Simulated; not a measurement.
A periodic structure is given below.

```
Te Rh
1.0
     3.62043    0.00000    0.00000
    -1.81021    3.13538    0.00000
     0.00000    0.00000    4.75442
Te Rh
2 1
Cartesian
  0.0000 2.0903 1.3729
  1.8102 1.0451 3.3815
  0.0000 0.0000 0.0000
```

### What does this file describe?

The solid is Te₂Rh. It belongs to space group P-3m1 (No. 164) and has a primitive hexagonal lattice. The structure is of the kind named cadmium iodide (CdI₂, 1T) type. The cell has 3 atoms, namely 2 Te, 1 Rh. The neighbours of Te are three Te and three Rh in a distorted octahedral arrangement (2.90 Å to Te, 2.50 Å to Rh). The coordination shell of Rh holds six Te in an octahedral arrangement at 2.50 Å. The bonds build a three-dimensional framework.

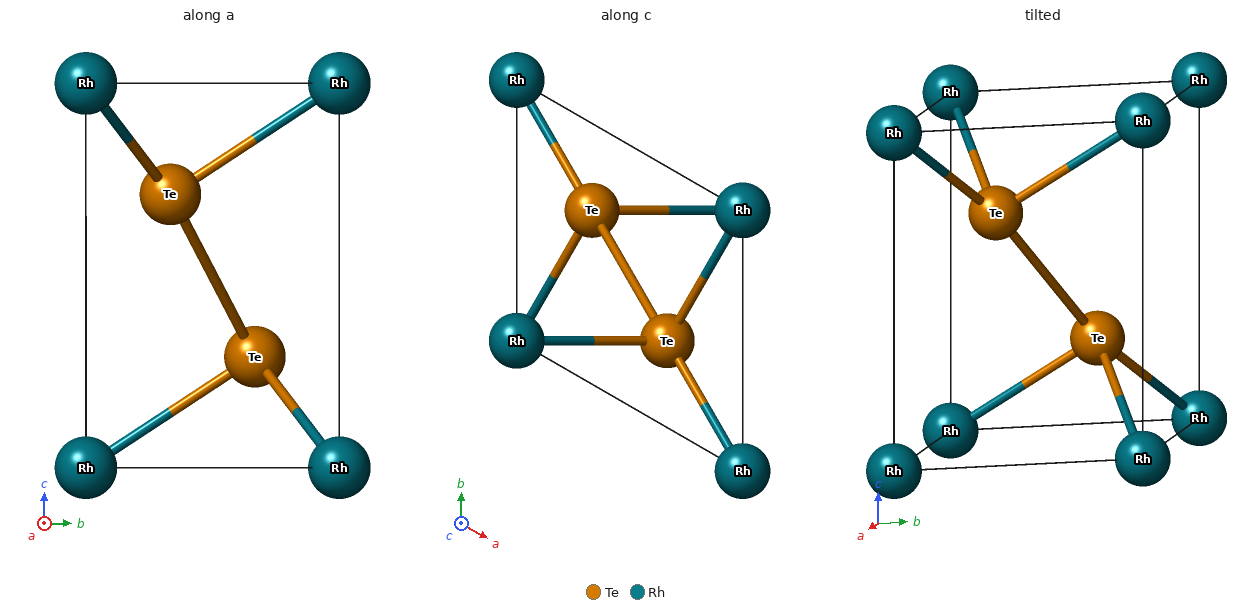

The crystal in a ball-and-stick representation, seen along the a axis, along the c axis and slightly off an axis. The lines enclose the conventional unit cell; boundary atoms appear with their images.

The structure comes from a structure as deposited in the Crystallography Open Database. It was relaxed with the program, DFT PBE+D3(BJ), scalar-relativistic, plane waves, PAW under a constraint or pressure on the cell, so some stress remains.

At this level of theory the cell isn't at rest (compressed, at 40 GPa), so its distances can differ from those at equilibrium, the more so the softer the solid.

Run time: the run behind this (3 atoms in its input) took 2.5 min on one thread (processor not recorded). The program was a development build.
